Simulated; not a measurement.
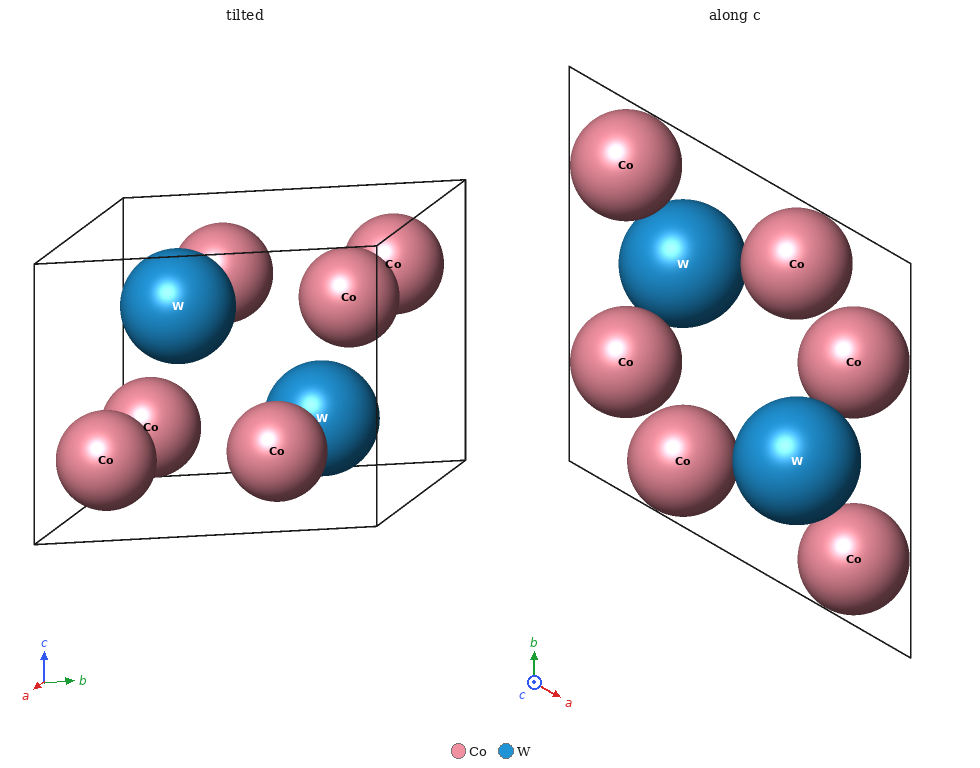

View slightly off an axis and along the c axis, drawn as a spheres-only model. The edges of the conventional unit cell are marked. Cell: a = 5.12 Å, b = 5.12 Å, c = 4.12 Å, α = 90.00°, β = 90.00°, γ = 120.00°.

It goes back to a structure as deposited in the Crystallography Open Database. Earlier steps of the study, as a rule a relaxation of our own, may have changed the cell and positions, so they can lie some per cent off the listed ones. The program was used for an electronic-structure calculation on it.

**Explain the picture.**

Formula: Co3W. Space group: P6_3/mmc (No. 194). Lattice: primitive hexagonal. The cell comprises 2 formula units: 6 Co, 2 W. Co is surrounded by eight Co and four W in an anticuboctahedral arrangement (about 2.5 Å to Co, 2.5 Å to W). Around each W lie twelve Co in an anticuboctahedral arrangement at about 2.5 Å.

Method used: unnamed code, DFT PBEsol, scalar-relativistic, plane waves, PAW. It ran with a 420 eV plane-wave basis, Brillouin-zone sampling on a 12×12×10 mesh, Gaussian smearing of 0.1 eV, collinear spins.

**Which atoms carry magnetic moments in this run, and how do they order?**

The state reached has parallel main moments. Sizes: Co 0.4 μB; net moment 1.8 μB in the run's cell of 8 atoms.

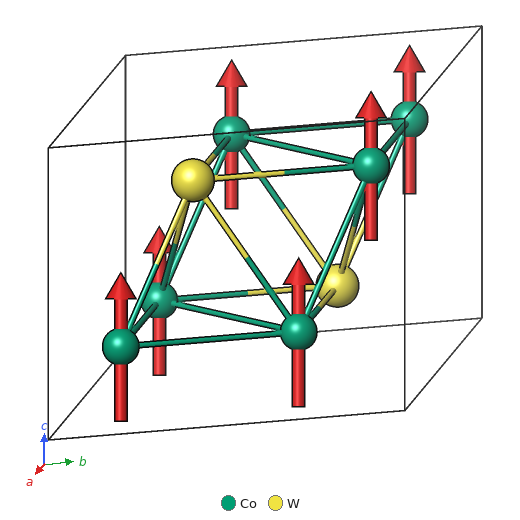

Site moments above 0.25 μB as arrows, small induced ones on non-metal atoms left out (red along the largest or up, blue against, purple across). The run's cell of 8 atoms is drawn.

**What does the calculation say: metal or gapped?**

No gap: in this calculation bands cross the Fermi level.

**Are forces and stress small enough to call this relaxed?**

No. The largest force is 0.72 eV/Å, on Co. The pressure is -12.0 GPa, so the cell would contract.

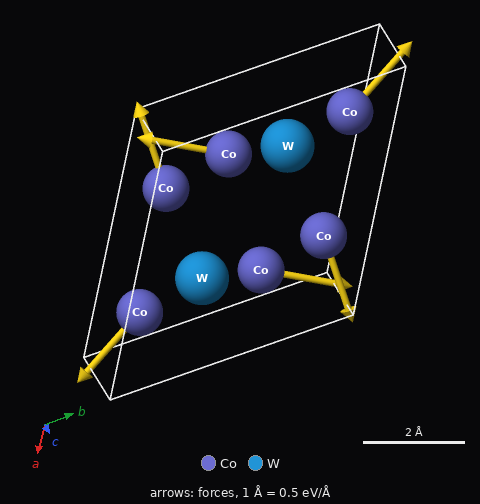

The forces as arrows. The run's cell of 8 atoms is drawn.

Timing: the PBEsol single point behind this (8 atoms in its input) took 42 s on 2 threads of AMD EPYC 9R45 (Zen 5), with a peak memory of 1.5 GiB. Launch command: `dft run input.yaml --threads 2 --pin off --max-ram 5120MiB --backend cpu --events-out ev --progress --plain --runs-dir out`. The host was shared, so the time is rough. The program was a development build.
